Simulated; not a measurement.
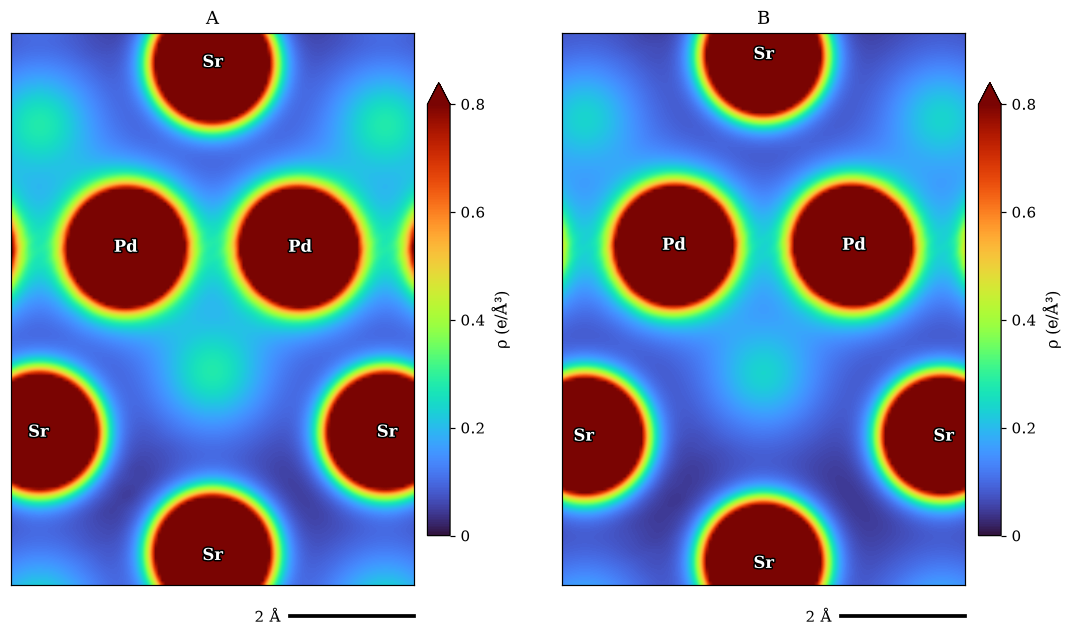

SrPd2. The valence electron density of two cells that differ in size, on the (011̄) plane of each (indices in the axes of the calculation cell), at one length scale and on one colour scale: B has 22.9 Å³ an atom and A 20.8.

All numbers below come from an electronic-structure code, DFT PBE, scalar-relativistic, plane waves, PAW.

In a PAW calculation such maps are meaningful between the atoms, not at the nuclei.

Question: What changes from the larger cell to the smaller?

Answer: From the larger cell to the smaller, the shortest Sr–Sr contact goes from 3.55 to 3.43 Å, and the density at its midpoint from 0.04 to 0.05 e/Å³; Sr–Pd goes from 3.39 to 3.29 Å, and the density at its midpoint from 0.1 to 0.12 e/Å³; Pd–Pd goes from 2.89 to 2.80 Å, and the density at its midpoint from 0.24 to 0.28 e/Å³; the pressure goes from −6 to 0.0 GPa.

Of two timed runs behind this (PBE single point; inputs of 6 atoms), the shorter needed 17 s of wall time and the longer 79 s, on one thread of Arm Neoverse V1. The hosts were shared, and the program was a development build.
